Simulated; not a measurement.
# Two runs on Al₈O

System: Al₈O (slab, 9 atoms in the cell).
Method of run A: DFT PBEsol, scalar-relativistic, plane waves, PAW, no spin polarisation.

The structure derives from a Materials Project entry. The input holds or restrains some coordinates. Text and figures count atoms from 1; the logs count them from 0 in places.

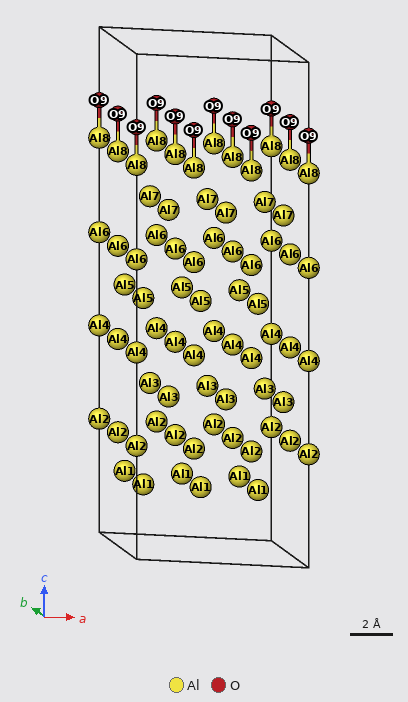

The starting structure (ball-and-stick view of the 3 × 2 repeat of the cell, with the vacuum cut short, seen slightly off an axis; atoms are numbered from 1 in the order of the input). An atom can appear more than once, as a periodic image.

## The input, run A
```yaml
crystal:
  lattice:
    - [2.8362844922, 0.0, 0.0]
    - [-1.4181422461, 2.4562944226, 0.0]
    - [0.0, 0.0, 35.3137615421]
  atoms:
    - { symbol: Al, position: [0.3333333333, 0.6666666667, 0.2406993656] }
    - { symbol: Al, position: [0.0, 0.0, 0.3066945262] }
    - { symbol: Al, position: [0.6666666667, 0.3333333333, 0.3726896867] }
    - { symbol: Al, position: [0.0, 0.0, 0.4386848473] }
    - { symbol: Al, position: [0.3333333333, 0.6666666667, 0.5041562492] }
    - { symbol: Al, position: [0.0, 0.0, 0.5704373706] }
    - { symbol: Al, position: [0.6666666667, 0.3333333333, 0.6367922409] }
    - { symbol: Al, position: [0.0, 0.0, 0.7041304592] }
    - { symbol: O, position: [0.0, 0.0, 0.7573674953] }
basis:
  ecutwfc: 420
kpoints:
  mp_grid: { grid: [12, 12, 1] }
hamiltonian:
  xc: pbesol
scf:
  occupations: { method: gaussian, width: 0.1 }
output:
  forces: true
  eigenvalues: true
  write_density: true
  write_potential: true
  elf: true
  volumetric_format: npy
relax:
  adjacent_minimum: "off"
  f_tol: 0.03
  max_steps: 70
  constraints: [{ sites: [0, 1, 2, 3] }]
efield:
  axis: 3
  dipole_correction: true
  ramp_width: 0.04
```

Command:
```bash
dft run input.yaml --threads 2 --pin off --max-ram 5120MiB --backend cpu --events-out ev --progress --plain --runs-dir out
```

Hardware: 2 threads of Intel Xeon @ 2.70GHz, 189 GiB of memory available, shared host.

## Output, shortened to warnings, some set-up lines, iterations and results (run A)
```
WARN: The output density's exchange-correlation potential varies sharply where the density is thin. Do not read a vacuum level from v_tot or v_xc, or from such a field of the output density. On a cell that repeats whose density bears no net charge and no dipole along the vacuum's axis use v_es (v_loc + v_h of the components); under efield.dipole_correction with no amplitude use v_es + v_field, …
Basis set: ecut = 420 eV, 4871 PW (Γ), exchange–correlation on 40×40×480 points (8 copies of the dense FFT grid, shifted against one another)
Symmetry: 6 space group operations
k-points: 19 of 144 (time reversal used)
Initial density: superposition of atomic densities (neutral atoms: chi_scale 0, normalization atom), corrected by the library's trained network
[...]
SCF iter   1: F=—  HF=-4753.556186 eV  |F-HF|=—  |Δ(HF+E_count)|=         —  Δρ=5.86e-3  dr2=6.68e-1  ethr=1.77e-3  p=-0.193 e·Å  D=-1.42e-1 V/Å  ΔV_dip=5.01 eV  …
SCF iter   2: F=—  HF=-4753.535394 eV  |F-HF|=—  |Δ(HF+E_count)|=   2.08e-2  Δρ=1.58e-3  dr2=8.44e-3  ethr=1.77e-3  p=-0.204 e·Å  D=-1.50e-1 V/Å  ΔV_dip=5.31 eV  …
SCF iter   3: F=—  HF=-4753.538568 eV  |F-HF|=—  |Δ(HF+E_count)|=   3.17e-3  Δρ=7.97e-4  dr2=1.69e-2  ethr=2.81e-5  p=-0.206 e·Å  D=-1.52e-1 V/Å  ΔV_dip=5.35 eV  …
SCF iter   4: F=—  HF=-4753.538596 eV  |F-HF|=—  |Δ(HF+E_count)|=   2.81e-5  Δρ=2.70e-4  dr2=7.32e-4  ethr=2.81e-5  p=-0.207 e·Å  D=-1.52e-1 V/Å  ΔV_dip=5.37 eV  …
SCF iter   5: F=-4753.538631 eV  HF=-4753.538628 eV  |F-HF|=3.04e-6  |Δ(HF+E_count)|=   3.20e-5  Δρ=4.16e-5  dr2=1.14e-5  ethr=2.44e-6  p=-0.207 e·Å  D=-1.52e-1 V/Å  …
[... 39 lines ...]
relax step   5: F+E_penalty+E_count = -4753.92789504 eV  Δ(F+E_penalty+E_count) = -4.055e-4 eV  max|allowed force component| = 1.348e-2 eV/Å  Δτ_max = 0.0157 Å  (6 SCF iters, …
SCF iter   1: F=—  HF=-4753.927932 eV  |F-HF|=—  |Δ(HF+E_count)|=         —  Δρ=7.06e-6  dr2=3.49e-7  ethr=1.15e-9  p=-0.217 e·Å  D=-1.59e-1 V/Å  ΔV_dip=5.63 eV  …
SCF iter   2: F=-4753.927895 eV  HF=-4753.927895 eV  |F-HF|=3.31e-8  |Δ(HF+E_count)|=   3.71e-5  Δρ=5.03e-6  dr2=9.76e-8  ethr=3.33e-10  p=-0.217 e·Å  D=-1.59e-1 V/Å  …
SCF 6 converged in 2 iterations: F = -4753.927895 eV  dr2 = 9.76e-8
relax step   6: F+E_penalty+E_count = -4753.92789510 eV  Δ(F+E_penalty+E_count) = -5.340e-8 eV  max|allowed force component| = 1.334e-2 eV/Å  Δτ_max = 0.0000 Å  (2 SCF iters, …
WARN: The output density's exchange-correlation potential varies sharply where the density is thin. Do not read a vacuum level from v_tot or v_xc, or from such a field of the output density. On a cell that repeats whose density bears no net charge and no dipole along the vacuum's axis use v_es …
SCF converged after 2 iterations
Free energy (F): -4753.927895 eV
Harris-Foulkes:  -4753.927895 eV  (|F-HF|=3.31e-8)
Internal energy: -4753.897033 eV  (E = F + TS)
E sigma→0 (E₀):  -4753.912464 eV
Entropy (-TS):   -0.030862 eV (-3.429 meV/atom)
Fermi energy:    1.152622 eV
Dipole field:    D = -0.159113 V/Å  (p = -0.216330 e·Å, saw-weighted, corrected)
Work function:   Φ+ = 9.7479 eV   Φ− = 4.1290 eV
[...]
```

For run B the input was changed thus:
```diff
+  ecutrho_ratio: 8
+  xc_grid: 4
-  write_density: true
-  write_potential: true
-  elf: true
-  volumetric_format: npy
```

What does this change do to the results?

The energy doesn't change within 0.01 meV per atom. The number of SCF iterations is the same. On the same kind of shared host run B took about 1.6 times as long.

## Output, shortened to warnings, some set-up lines, iterations and results (run B)
```
Basis set: ecut = 420 eV, 4871 PW (Γ), exchange–correlation on 108×108×1440 points (64 copies of the dense FFT grid, shifted against one another)
Symmetry: 6 space group operations
k-points: 19 of 144 (time reversal used)
Initial density: superposition of atomic densities (neutral atoms: chi_scale 0, normalization atom), corrected by the library's trained network
[...]
SCF iter   1: F=—  HF=-4753.556461 eV  |F-HF|=—  |Δ(HF+E_count)|=         —  Δρ=5.86e-3  dr2=6.67e-1  ethr=1.77e-3  p=-0.193 e·Å  D=-1.42e-1 V/Å  ΔV_dip=5.01 eV  …
SCF iter   2: F=—  HF=-4753.537826 eV  |F-HF|=—  |Δ(HF+E_count)|=   1.86e-2  Δρ=1.62e-3  dr2=7.20e-3  ethr=1.77e-3  p=-0.204 e·Å  D=-1.50e-1 V/Å  ΔV_dip=5.31 eV  …
SCF iter   3: F=—  HF=-4753.538720 eV  |F-HF|=—  |Δ(HF+E_count)|=   8.94e-4  Δρ=8.15e-4  dr2=1.88e-2  ethr=2.40e-5  p=-0.206 e·Å  D=-1.52e-1 V/Å  ΔV_dip=5.36 eV  …
SCF iter   4: F=—  HF=-4753.538645 eV  |F-HF|=—  |Δ(HF+E_count)|=   7.54e-5  Δρ=2.96e-4  dr2=1.19e-3  ethr=2.40e-5  p=-0.207 e·Å  D=-1.52e-1 V/Å  ΔV_dip=5.37 eV  …
SCF iter   5: F=-4753.538630 eV  HF=-4753.538642 eV  |F-HF|=1.21e-5  |Δ(HF+E_count)|=   2.73e-6  Δρ=3.83e-5  dr2=1.11e-5  ethr=3.98e-6  p=-0.207 e·Å  D=-1.52e-1 V/Å  …
[... 39 lines ...]
relax step   5: F+E_penalty+E_count = -4753.92789588 eV  Δ(F+E_penalty+E_count) = -4.300e-4 eV  max|allowed force component| = 1.534e-2 eV/Å  Δτ_max = 0.0163 Å  (6 SCF iters, …
SCF iter   1: F=—  HF=-4753.927896 eV  |F-HF|=—  |Δ(HF+E_count)|=         —  Δρ=4.43e-6  dr2=1.09e-7  ethr=3.57e-10  p=-0.217 e·Å  D=-1.59e-1 V/Å  ΔV_dip=5.63 eV  …
SCF iter   2: F=-4753.927896 eV  HF=-4753.927896 eV  |F-HF|=2.06e-10  |Δ(HF+E_count)|=   6.30e-8  Δρ=2.53e-6  dr2=4.66e-8  ethr=3.33e-10  p=-0.217 e·Å  D=-1.59e-1 V/Å  …
SCF 6 converged in 2 iterations: F = -4753.927896 eV  dr2 = 4.66e-8
relax step   6: F+E_penalty+E_count = -4753.92789591 eV  Δ(F+E_penalty+E_count) = -3.259e-8 eV  max|allowed force component| = 1.562e-2 eV/Å  Δτ_max = 0.0000 Å  (2 SCF iters, …
SCF converged after 2 iterations
Free energy (F): -4753.927896 eV
Harris-Foulkes:  -4753.927896 eV  (|F-HF|=2.06e-10)
Internal energy: -4753.897033 eV  (E = F + TS)
E sigma→0 (E₀):  -4753.912465 eV
Entropy (-TS):   -0.030863 eV (-3.429 meV/atom)
Fermi energy:    1.152603 eV
Dipole field:    D = -0.159517 V/Å  (p = -0.216880 e·Å, saw-weighted, corrected)
Work function:   Φ+ = 9.7554 eV   Φ− = 4.1223 eV
Levels:          The Fermi level and band energies are counted from a zero that moves with the ramp; work functions are not
--- Per-component energies (eV) ---
  E_band       = -106.759016
  E_kinetic    = 353.647736
  E_local      = -11468.868551  (includes V_loc(G=0)·N_el)
  E_nonlocal   = 132.833690
  E_hartree    = 5629.154968
  E_xc         = -385.941972
  E_vxc        = -323.719696  (∫ρ·V_xc dr)
  E_paw        = -3789.257345  (= ΣΔE_a)
  E_vpaw       = -63.556740  (= ΣTr[D̂ρ^β])
  E_aug_tail   = 0.000123  (compensation charges beyond the density's cutoff)
  E_efield     = 0.017298  (sawtooth field / dipole correction)
  E_vefield    = 4.596538  (∫n·V_field dr)
  E_ewald      = 4774.328619
  E_core_change = 0.188400  (= ΣΔE_core)
  E_smearing   = -0.030863  (= −TS)
  E_closure    = -0.000000  (closes the sum)
  Σ components = -4753.927896   (vs F -4753.927896, Δ=0.00e0)
--- Forces (eV/Å), atoms counted from 1 ---
  atom   1  Al     0.00000000     0.00000000     0.01668734
  atom   2  Al     0.00000000     0.00000000     0.01551413
  atom   3  Al     0.00000000    -0.00000000    -0.03169470
  atom   4  Al    -0.00000000     0.00000000     0.00387715
  atom   5  Al    -0.00000000     0.00000000    -0.00289143
  atom   6  Al     0.00000000     0.00000000     0.00367718
  atom   7  Al    -0.00000000     0.00000000    -0.00162596
  atom   8  Al     0.00000000    -0.00000000     0.01203812
  atom   9  O      0.00000000     0.00000000    -0.01562499
  max |Σ_I F_I| component: 4.32e-5 eV/Å
--- Relaxed structure (6 steps of the walk, 6 accepted, 0 SCFs on fresh bases) ---
  F+E_penalty+E_count = -4753.92789591 eV   max|allowed force component| = 1.562e-2 eV/Å
  atoms:
    - { symbol: Al, position: [0.33333333333333326, 0.6666666666666666, 0.24069936559999996] }
    - { symbol: Al, position: [0.0, 0.0, 0.30669452619999993] }
    - { symbol: Al, position: [0.6666666666666667, 0.33333333333333326, 0.37268968669999997] }
    - { symbol: Al, position: [0.0, 0.0, 0.43868484729999996] }
    - { symbol: Al, position: [0.33333333333333326, 0.6666666666666666, 0.5040311261038463] }
    - { symbol: Al, position: [-1.3199334754948963e-18, -3.771238501413968e-19, 0.5697285579398245] }
    - { symbol: Al, position: [0.6666666666666667, 0.33333333333333326, 0.6352510516340594] }
[...]
```

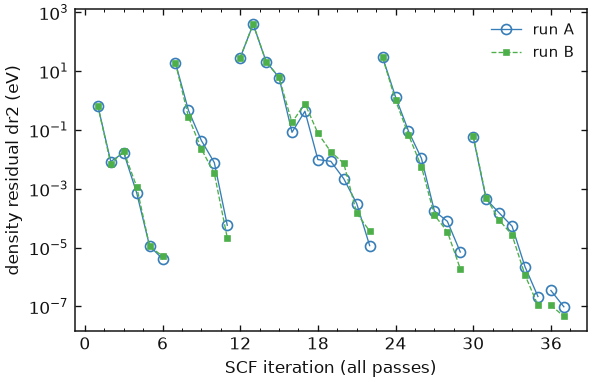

Convergence of the two runs: density residual dr2 against the SCF iteration. A break in a curve parts two SCF passes. Run A takes 37 iterations in all, and run B takes 37.

## The two runs side by side

| quantity | run A | run B |
| --- | --- | --- |
| outcome | converged | converged |
| free energy per atom (eV) | −528.2142 | −528.2142 |
| energy per atom, smearing taken to zero (eV) | −528.2125 | −528.2125 |
| gap on the mesh (eV) | 0.00 | 0.00 |
| work function (eV) | 9.75 | – |
| largest force (eV/Å) | 0.032 | 0.032 |
| SCF iterations | 37 | 37 |
| irreducible k-points | 19 | 19 |
| wall time (shared host) | 48 s | 75 s |

For run A: Warnings: the exchange-correlation potential is rough where the density is thin.
